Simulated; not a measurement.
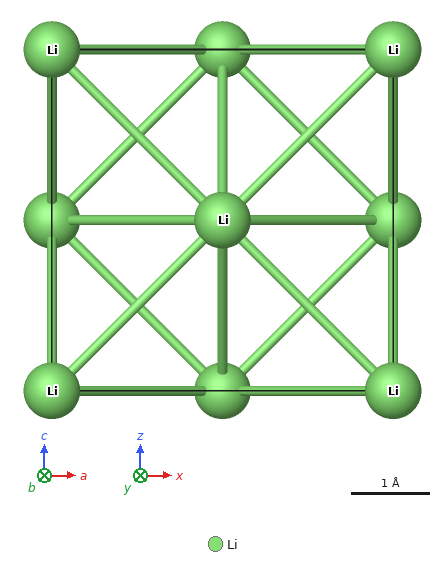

A scan of crystalline Li (Fm-3m): the ratio of the cell's length along z to its lengths across, counted as 1 for the reference, is changed at fixed volume (a tetragonal or Bain path), with the atoms kept at their fractional coordinates. x, y and z are the Cartesian axes of the input. The picture shows the reference cell. A ball-and-stick model of the conventional cell (4 times the calculation's cell), seen along the b axis. Lengths and directions refer to the drawn axes.

Level of theory: DFT LDA, scalar-relativistic, plane waves, PAW. Settings: plane-wave cutoff 420 eV; k-point mesh 20 × 20 × 20; occupations gaussian; smearing width 0.15 eV; no spin polarisation. Energies (free energies at the smearing named) are counted from the cell as listed in its source, which wasn't relaxed.

```
Li
1.0
     0.00000    2.20200    2.20200
     2.20200    0.00000    2.20200
     2.20200    2.20200    0.00000
Li
1
Direct
  0.00000 0.00000 0.00000
```

What energies does the calculation give (the relative ratio: 0.650, 0.707, 0.780, 0.850, 0.920, 0.960, 1.000, 1.050, 1.100, 1.200, 1.300, 1.414, 1.500)?

| axial ratio over its reference value | ΔE (meV/atom) |
| --- | --- |
| 0.650 | 2.5 |
| 0.707 | 1.9 |
| 0.780 | 1.7 |
| 0.850 | 1.5 |
| 0.920 | 0.7 |
| 0.960 | 0.2 |
| 1.000 | 0.0 |
| 1.050 | 0.5 |
| 1.100 | 2.3 |
| 1.200 | 10.5 |
| 1.300 | 25.2 |
| 1.414 | 53.6 |
| 1.500 | 85.9 |

Of the computed points the lowest is at the relative ratio 1.00, 0.0 meV/atom. At the ends of the scan the energy is 2.5 meV/atom (0.65) and 85.9 meV/atom (1.50). The unrelaxed reference is under a pressure of −1.5 GPa. The distortion takes the space group from Fm-3m to I4/mmm, except for Im-3m at 0.707. At the relative ratio 1.50 the cell of the drawing goes a 4.404 → 3.847 Å, b 4.404 → 3.847 Å, c 4.404 → 5.771 Å.

Timing: 13 of the runs behind this (LDA single point) took 2 to 5 s of wall time each (median 3.5 s), on one thread (processor not recorded). The program was a development build.
